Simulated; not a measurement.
## NiSi2: geometry relaxation (part 2 of 2)

NiSi2 (6 atoms in the cell); DFT PBEsol, scalar-relativistic, plane waves, PAW, no spin polarisation; cutoff 420 eV, 10×10×8 k-mesh, Gaussian smearing of 0.1 eV. The structure derives from a Materials Project entry. It belongs to a series of runs on one base structure; here: uniaxial strain along a, b, c and atoms relaxed: +4.0 %.

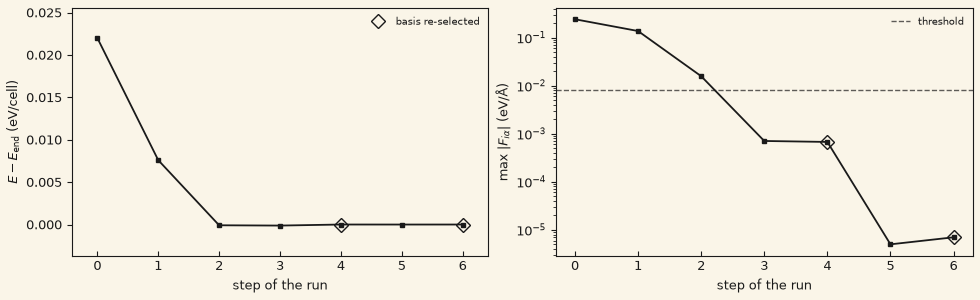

Figure 1. Progress of the relaxation, step by step (the first geometry is step 0 here and step 1 in the log).

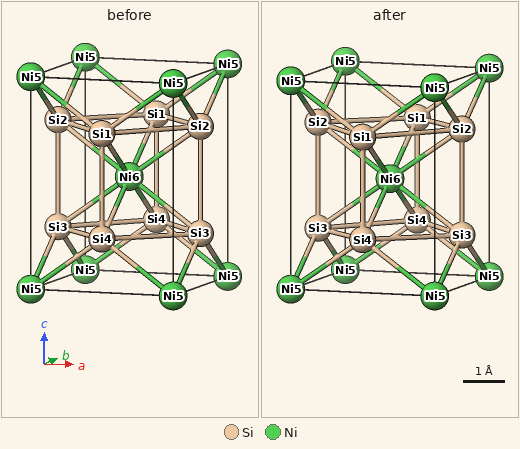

Figure 2. Before (left) and after (right) the relaxation, at one scale (ball-and-stick view of the cell of the calculation, set on other vectors, seen slightly off an axis). The largest moves relative to the cell, 0.012 Å, are those of Si1, Si2, Si3 and Si4. Ni stays in place. The volume changes by −0.9 %, with a 3.774 → 3.815 Å (+1.1 %), b stays at 3.965 Å, c 5.337 → 5.234 Å (−1.9 %). Among the contacts that change: Si1–Si4 2.648 → 2.572 Å, Si1–Ni6 2.384 → 2.363 Å, Si1–Si2 2.737 → 2.751 Å, Si1–Ni5 2.317 → 2.326 Å. The space group stays Immm (No. 71). After 4 geometry steps the energy has fallen by 22.0 meV per cell of the calculation. The largest force component goes from 0.24 to under 0.0001 eV/Å. The pressure goes from −2.78 to −1.65 GPa. The energy change given includes the shifts at the re-selections in mid-walk, which come without any move. A last SCF at the same geometry on a re-selected plane-wave basis shifts the energy by +0.0 meV per cell of the calculation. (Atoms are counted from 1 in the order of the input.)

```
basis re-selected at this cell: Δ(F+E_penalty+E_count) = +1.556e-6 eV, ΔP = +0.000 GPa vs the last step (what re-selecting the basis moved, of the pressure what is left beyond the Pulay correction that the steps carried, after the strain that the cell walked since its last selection, with what the two solves' SCF thresholds leave and, on support functions, any second-order correction that the steps lacked; it is no measure of the basis error at this ecutwfc). This SCF's stress stands 7.06e-4 GPa from its target on what of the cell is left free (relax.cell.stress_tol is 1.50e-2 GPa) and its largest allowed force component is 6.60e-6 eV/Å (relax.f_tol is 8.00e-3 eV/Å): within both
SCF converged after 9 iterations
Free energy (F): -14098.587067 eV
Harris-Foulkes:  -14098.587067 eV  (|F-HF|=1.82e-12)
Internal energy: -14098.578406 eV  (E = F + TS)
E sigma→0 (E₀):  -14098.582736 eV
Entropy (-TS):   -0.008661 eV (-1.444 meV/atom)
Fermi energy:    13.108214 eV
--- Per-component energies (eV) ---
  E_band       = -692.340605
  E_kinetic    = 741.690398
  E_local      = -9816.472764  (includes V_loc(G=0)·N_el)
  E_nonlocal   = 1361.888314
  E_hartree    = 4241.275278
  E_xc         = -396.350252
  E_vxc        = -417.615322  (∫ρ·V_xc dr)
  E_paw        = -5178.187474  (= ΣΔE_a)
  E_vpaw       = -1044.382738  (= ΣTr[D̂ρ^β])
  E_aug_tail   = 0.000957  (compensation charges beyond the density's cutoff)
  E_ewald      = -5052.943684
  E_core_change = 0.520820  (= ΣΔE_core)
  E_smearing   = -0.008661  (= −TS)
  E_closure    = 0.000000  (closes the sum)
  Σ components = -14098.587067   (vs F -14098.587067, Δ=0.00e0)
--- Forces (eV/Å), atoms counted from 1 ---
  atom   1  Si     0.00000000    -0.00000000     0.00000660
  atom   2  Si    -0.00000000     0.00000000    -0.00000660
  atom   3  Si     0.00000000    -0.00000000     0.00000660
  atom   4  Si    -0.00000000     0.00000000    -0.00000660
  atom   5  Ni    -0.00000000     0.00000000     0.00000000
  atom   6  Ni    -0.00000000     0.00000000    -0.00000000
  max |Σ_I F_I| component: 3.47e-18 eV/Å
--- Stress (GPa, compression-positive) ---
       -2.475797      -2.476504       0.000000
       -2.476504      -2.475797       0.000000
        0.000000       0.000000      -0.000114
  P = ⅓ Tr σ = -1.6506 GPa (-16.506 kbar)
--- Band table (eV; the first three rows and the last of 180) ---
  k-point 0: bands = ["-91.1677", "-91.1677", "-51.7196", "-51.7186", "-51.7181", "-51.7177", "-51.7021", "-51.7016", "-0.7190", "3.7853", "5.0840", "5.4657", "7.8233", "7.9426", "8.0563", "8.1345", "8.7099", "9.5034", "9.5766", "9.6196", "9.7070", "9.7856", "10.0413", "12.4876", "12.7915", "14.3556", "14.4123", "14.8721", "14.8960", "15.2769", "15.5161", "15.7860"]
  k-point 1: bands = ["-91.1677", "-91.1677", "-51.7196", "-51.7187", "-51.7181", "-51.7177", "-51.7020", "-51.7016", "-0.6360", "3.1239", "5.4956", "5.8695", "7.6841", "7.9400", "8.0596", "8.1061", "8.6022", "9.5937", "9.6666", "9.6998", "9.7335", "9.8729", "10.0230", "12.4881", "12.7208", "13.7642", "14.2339", "14.3890", "14.7350", "15.5052", "16.0989", "16.5811"]
  k-point 2: bands = ["-91.1677", "-91.1677", "-51.7195", "-51.7188", "-51.7180", "-51.7177", "-51.7020", "-51.7017", "-0.3875", "2.1757", "5.6968", "7.0348", "7.3257", "7.9351", "8.0449", "8.0728", "8.4215", "9.5376", "9.6427", "9.9712", "10.0502", "10.1449", "10.1655", "12.4907", "12.6111", "12.7659", "13.1878", "14.4973", "14.5567", "15.6622", "16.5077", "17.2330"]
  k-point 179: bands = ["-91.1677", "-91.1677", "-51.7190", "-51.7190", "-51.7184", "-51.7184", "-51.7021", "-51.7021", "4.0058", "4.0058", "4.1986", "4.1986", "6.1270", "6.1270", "6.4585", "6.4585", "9.3943", "9.3943", "9.4362", "9.4362", "9.5466", "9.5466", "9.9196", "9.9196", "10.7983", "10.7983", "15.5839", "15.5839", "15.7239", "15.7239", "18.1670", "18.1670"]
--- Relaxed structure (5 steps of the walk, 5 accepted, 2 SCFs on fresh bases) ---
  F+E_penalty+E_count = -14098.58706696 eV   max|allowed force component| = 6.602e-6 eV/Å   (the final SCF, on the basis selected at the relaxed cell)
  cell:  # Å, volume = 79.1731 Å³
    - [2.8035224044, 2.8035224044, 0.0]
    - [-2.697619856820514, 2.697619856820514, 0.0]
    - [0.0, 0.0, 5.2343522872126576]
  atoms:
    - { symbol: Si, position: [0.0, 0.5, 0.7457119298496195] }
    - { symbol: Si, position: [0.5, 0.0, 0.7542880701503805] }
    - { symbol: Si, position: [0.5, 0.0, 0.24571192984961965] }
    - { symbol: Si, position: [0.0, 0.5, 0.25428807015038035] }
    - { symbol: Ni, position: [-3.4471388116581093e-35, 2.0637408164722206e-35, 6.823903505819278e-21] }
    - { symbol: Ni, position: [0.5, 0.4999999999999999, 0.5] }
```

**Trajectory as extended XYZ (Å, eV, eV/Å), 7 frames, from step=1 to step=7**
```
6
Lattice="2.8035 2.8035 0.0000 -2.6687 2.6687 0.0000 0.0000 0.0000 5.3375" Properties=species:S:1:pos:R:3:forces:R:3 step=1 energy=-14098.56507 pressure_GPa=-2.78
Si   -1.3344    1.3344    3.9926    0.0000   0.0000  -0.2418
Si    1.4018    1.4018    4.0137    0.0000   0.0000   0.2418
Si    1.4018    1.4018    1.3238    0.0000   0.0000  -0.2418
Si   -1.3344    1.3344    1.3449    0.0000   0.0000   0.2418
Ni    0.0000    0.0000    0.0000    0.0000   0.0000   0.0000
Ni    0.0674    2.7361    2.6687    0.0000   0.0000   0.0000
6
Lattice="2.8035 2.8035 0.0000 -2.6782 2.6782 0.0000 0.0000 0.0000 5.2970" Properties=species:S:1:pos:R:3:forces:R:3 step=2 energy=-14098.57947 pressure_GPa=-2.26
Si   -1.3391    1.3391    3.9559    0.0000   0.0000  -0.1375
Si    1.4018    1.4018    3.9896    0.0000   0.0000   0.1375
Si    1.4018    1.4018    1.3074    0.0000   0.0000  -0.1375
Si   -1.3391    1.3391    1.3411    0.0000   0.0000   0.1375
Ni    0.0000    0.0000    0.0000    0.0000   0.0000   0.0000
Ni    0.0626    2.7409    2.6485    0.0000   0.0000   0.0000
6
Lattice="2.8035 2.8035 0.0000 -2.6976 2.6976 0.0000 0.0000 0.0000 5.2322" Properties=species:S:1:pos:R:3:forces:R:3 step=3 energy=-14098.58716 pressure_GPa=-1.59
Si   -1.3488    1.3488    3.9006    0.0000   0.0000   0.0158
Si    1.4018    1.4018    3.9477    0.0000   0.0000  -0.0158
Si    1.4018    1.4018    1.2845    0.0000   0.0000   0.0158
Si   -1.3488    1.3488    1.3316    0.0000   0.0000  -0.0158
Ni    0.0000    0.0000    0.0000    0.0000   0.0000   0.0000
Ni    0.0530    2.7506    2.6161    0.0000   0.0000   0.0000
6
Lattice="2.8035 2.8035 0.0000 -2.6974 2.6974 0.0000 0.0000 0.0000 5.2351" Properties=species:S:1:pos:R:3:forces:R:3 step=4 energy=-14098.58719 pressure_GPa=-1.66
Si   -1.3487    1.3487    3.9039    0.0000   0.0000  -0.0007
Si    1.4018    1.4018    3.9488    0.0000   0.0000   0.0007
Si    1.4018    1.4018    1.2863    0.0000   0.0000  -0.0007
Si   -1.3487    1.3487    1.3312    0.0000   0.0000   0.0007
Ni    0.0000    0.0000    0.0000    0.0000   0.0000   0.0000
Ni    0.0531    2.7505    2.6176    0.0000   0.0000   0.0000
6
Lattice="2.8035 2.8035 0.0000 -2.6974 2.6974 0.0000 0.0000 0.0000 5.2351" Properties=species:S:1:pos:R:3:forces:R:3 step=5 energy=-14098.58707 pressure_GPa=-1.66
Si   -1.3487    1.3487    3.9039    0.0000   0.0000  -0.0007
Si    1.4018    1.4018    3.9488    0.0000   0.0000   0.0007
Si    1.4018    1.4018    1.2863    0.0000   0.0000  -0.0007
Si   -1.3487    1.3487    1.3312    0.0000   0.0000   0.0007
Ni    0.0000    0.0000    0.0000    0.0000   0.0000   0.0000
Ni    0.0531    2.7505    2.6176    0.0000   0.0000   0.0000
6
Lattice="2.8035 2.8035 0.0000 -2.6976 2.6976 0.0000 0.0000 0.0000 5.2344" Properties=species:S:1:pos:R:3:forces:R:3 step=6 energy=-14098.58707 pressure_GPa=-1.65
Si   -1.3488    1.3488    3.9033    0.0000   0.0000   0.0000
Si    1.4018    1.4018    3.9482    0.0000   0.0000   0.0000
Si    1.4018    1.4018    1.2861    0.0000   0.0000   0.0000
Si   -1.3488    1.3488    1.3310    0.0000   0.0000   0.0000
Ni    0.0000    0.0000    0.0000    0.0000   0.0000   0.0000
Ni    0.0530    2.7506    2.6172    0.0000   0.0000   0.0000
6
Lattice="2.8035 2.8035 0.0000 -2.6976 2.6976 0.0000 0.0000 0.0000 5.2344" Properties=species:S:1:pos:R:3:forces:R:3 step=7 energy=-14098.58707 pressure_GPa=-1.65
Si   -1.3488    1.3488    3.9033    0.0000   0.0000   0.0000
Si    1.4018    1.4018    3.9482    0.0000   0.0000   0.0000
Si    1.4018    1.4018    1.2861    0.0000   0.0000   0.0000
Si   -1.3488    1.3488    1.3310    0.0000   0.0000   0.0000
Ni    0.0000    0.0000    0.0000    0.0000   0.0000   0.0000
Ni    0.0530    2.7506    2.6172    0.0000   0.0000   0.0000
```

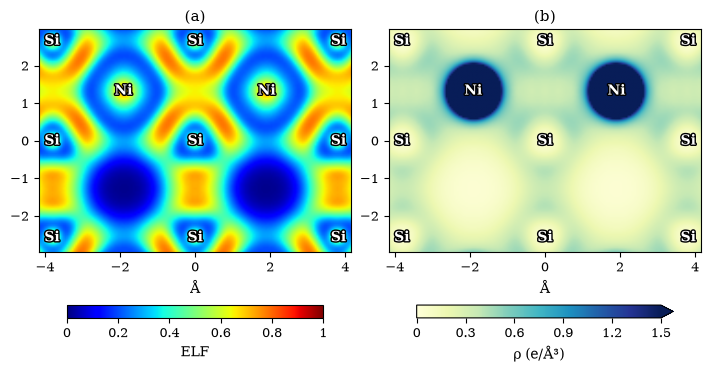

Figure 3. (a) ELF; (b) valence pseudo-density on the (010) plane of the conventional cell. Si–Ni (2.33 Å): ρ is about 0.49 e/Å³ halfway; the ELF is about 0.55 at the midpoint. Si–Si (2.57 Å): the density is about 0.37 e/Å³ at the midpoint, a local maximum along the line; the ELF peaks at about 0.75 between the atoms, which marks localised, shared-pair bonding. Si–Si (2.66 Å): ρ is about 0.33 e/Å³ halfway; the ELF peaks at about 0.70 between the atoms. Away from the nuclei the density in this plane falls to 0.03 e/Å³ at its lowest. The strong features right at Ni lie inside the PAW spheres (semicore, d or f shells) and say nothing about bonding. In a PAW calculation such maps are meaningful between the atoms, not at the nuclei.

The run was set up as follows.

**Input file**
```yaml
crystal:
  lattice:
    - [2.8035224044, 2.8035224044, 0.0]
    - [-2.6687376734, 2.6687376734, 0.0]
    - [0.0, 0.0, 5.3374753469]
  atoms:
    - { symbol: Si, position: [0.0, 0.5, 0.7480230299] }
    - { symbol: Si, position: [0.5, 0.0, 0.7519769701] }
    - { symbol: Si, position: [0.5, 0.0, 0.2480230299] }
    - { symbol: Si, position: [0.0, 0.5, 0.2519769701] }
    - { symbol: Ni, position: [0.0, 0.0, 0.0] }
    - { symbol: Ni, position: [0.5, 0.5, 0.5] }
basis:
  ecutwfc: 420
kpoints:
  mp_grid: { grid: [10, 10, 8] }
hamiltonian:
  xc: pbesol
scf:
  occupations: { method: gaussian, width: 0.1 }
output:
  forces: true
  stress: true
  eigenvalues: true
  write_density: true
  write_potential: true
  elf: true
  volumetric_format: npy
relax:
  adjacent_minimum: "off"
  f_tol: 0.008
  max_steps: 40
  cell: { stress_tol: 0.015, fix: [a, angles] }
```

Launched with:
```bash
dft run input.yaml --threads 1 --pin off --max-ram 2560MiB --backend cpu --events-out ev --progress --plain --runs-dir out
```

**Results in brief**

- outcome: converged
- space group (tolerance 0.01 Å): Immm (71)
- electrons treated: 52
- free energy: −14098.5871 eV
- Fermi energy: 13.108 eV
- gap on the k-point mesh: none (metallic)
- pressure: −1.65 GPa
- final volume: 79.17 Å³
- largest force (length of the vector) at the end: under 0.001 eV/Å
- final cell: a = 3.965 Å, b = 3.815 Å, c = 5.234 Å, α = 90.00°, β = 90.00°, γ = 90.00°
- hardware: 1 thread of Intel Xeon @ 2.90GHz (Ice Lake), 192 GiB of memory available, shared host
- wall time: 3.4 min
- peak memory: 0.66 GiB

**Notes**

The run has no spin polarisation, so a magnetic state may lie lower.
